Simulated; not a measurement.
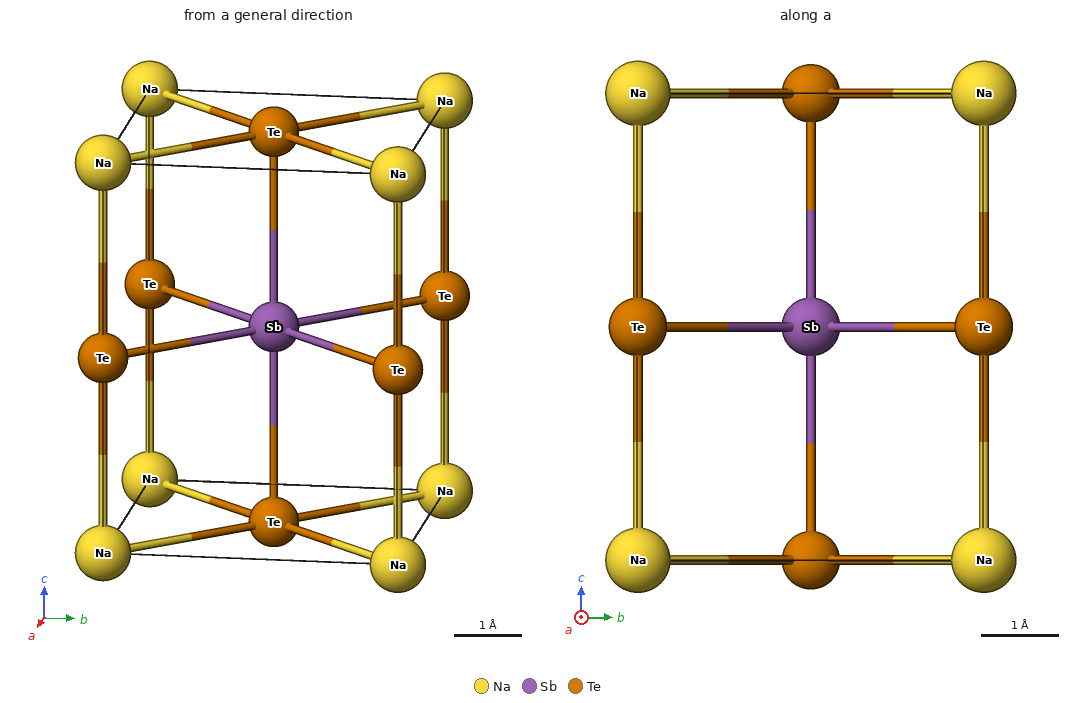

Shown here is a ball-and-stick view of the crystal, taken from a general direction and along the a axis. The wireframe shows the conventional unit cell.

The bonds drawn are Na–Te up to 3.91 Å, Sb–Te up to 3.60 Å (cut-off distances).

Find the formula by counting the atoms in the cell.

NaSbTe₂. The cell holds 1 Na, 1 Sb, 2 Te, counting shared atoms by their share.

Space group?

P4/mmm (No. 123), with Na on 1a, Sb on 1d, Te on 1b and Te on 1c.

Which atoms are bonded to Sb?

Six Te in an octahedral arrangement at about 3.0 to 3.2 Å.

How far does the bonding extend?

The bonds build a three-dimensional framework.

The structure was taken from a structure listed in the Materials Project. The cell was then strained or its atoms displaced on purpose. A calculation with the program used it as input.

The PBE single point behind this (4 atoms in its input) took 40 s of wall time on one thread (processor not recorded). The program was a development build.
